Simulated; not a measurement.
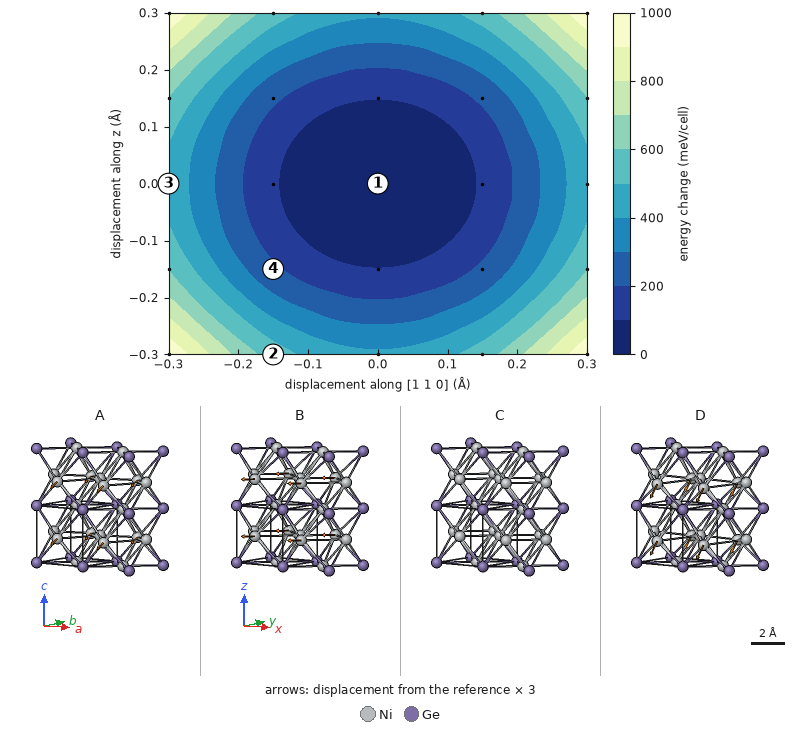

A scan of solid Ni3Ge (Pm-3m): a Ni atom (one in each cell of 4 atoms) is moved over the plane of the Cartesian directions [1 1 0] and z, all else fixed. The map is interpolated between the computed points (dots). The frames are shuffled; each belongs to one numbered point. The picture is a ball-and-stick view of the cell of the calculation, repeated 2 × 1 × 2 with one cell outlined, seen nearly along the normal of the scanned plane. Orange arrows: displacements from the reference.

Computed with DFT PBEsol, scalar-relativistic, plane waves, PAW. Set-up: plane-wave cutoff 420 eV; k-point mesh 14 × 14 × 14; occupations gaussian; smearing width 0.15 eV; no spin polarisation. Energies (free energies at the smearing named) are counted from the relaxed crystal.

### Which frame belongs to which numbered point?

Point 1 is frame C, at (0.00, 0.00) and 0 meV/cell; 2 is frame D, at (−0.15, −0.30) and 554 meV/cell; 3 is frame B, at (−0.30, 0.00) and 473 meV/cell; 4 is frame A, at (−0.15, −0.15) and 220 meV/cell. In pairs of (displacement along [1 1 0] (Å); displacement along z (Å)): the lowest computed point lies at (0.00, 0.00) (0 meV/cell), the highest at (−0.30, −0.30), (0.30, 0.30), (0.30, −0.30), (−0.30, 0.30) (979 meV/cell).  Over the ranges scanned the energy rises by about as much along both axes.

Limits of the set-up: an element that often carries a moment was run without spin polarisation.

Run times: 9 of the runs behind this (PBEsol single point; inputs of 4 atoms) took 12 to 42 s of wall time each (median 25 s), on 1 to 2 threads of AMD EPYC 9R45 (Zen 5) or virtual AMD Turin (Zen 5). Launch command of the longest: `dft run input.yaml --threads 2 --pin off --max-ram 5120MiB --backend cpu --events-out ev --progress --plain --runs-dir out`. The hosts were shared, and the program was a development build.
